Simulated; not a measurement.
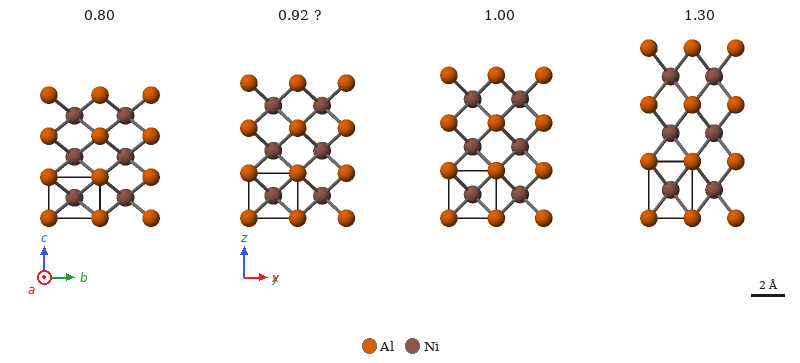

A scan of solid AlNi (P4/mmm): the ratio of the cell's length along z to its lengths across, counted as 1 for the reference, is changed at fixed volume (a c/a path), with the atoms kept at their fractional coordinates. x, y and z are the Cartesian axes of the input. The picture is a ball-and-stick view of the cell of the calculation, repeated 3 × 2 × 3 with one cell outlined, seen along the a axis.

Method: DFT PBE, scalar-relativistic, plane waves, PAW. (plane-wave cutoff 420 eV; k-point mesh 22 × 22 × 22; occupations gaussian; smearing width 0.15 eV; no spin polarisation). Energies (free energies at the smearing named) are counted from the relaxed crystal.

| axial ratio over its reference value | energy change (meV/atom) |
| --- | --- |
| 0.80 | 143.8 |
| 0.85 | 64.0 |
| 0.92 | ? |
| 0.96 | 2.6 |
| 1.00 | 0.0 |
| 1.05 | 4.4 |
| 1.10 | 14.1 |
| 1.20 | 43.3 |
| 1.30 | 83.5 |

One row is withheld. What is its energy?

Answer. A straight line between the two neighbours gives 24.9 meV/atom. A cubic through the four nearest rows (0.80, 0.85, 0.96, 1.00) gives, with Lagrange weights, (−0.1400)(143.8) + (0.4655)(64.0) + (0.9545)(2.6) + (−0.2800)(0.0) = 12.1 meV/atom. The calculation gives 13.3 meV/atom, so the cubic is 1.2 meV/atom too low and the straight line 11.6 meV/atom too high, as the curve bends upwards here.

The whole profile:

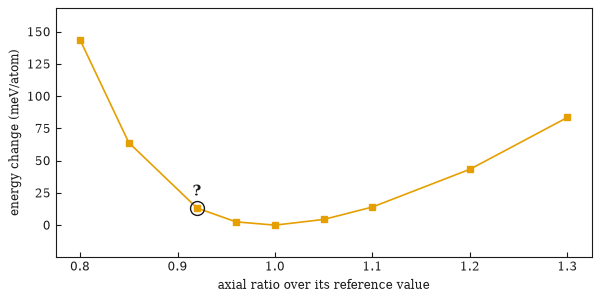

Timing: 9 of the runs behind this (PBE single point; inputs of 2 atoms) needed 12 to 19 s of wall time each (median 14 s), on one thread of AMD EPYC 7R43 (Zen 3). Launch command: `dft run input.yaml --threads 1 --pin off --max-ram 2560MiB --backend cpu --events-out ev --progress --plain --runs-dir out`. The hosts were shared, so the times are rough. The program was a development build.
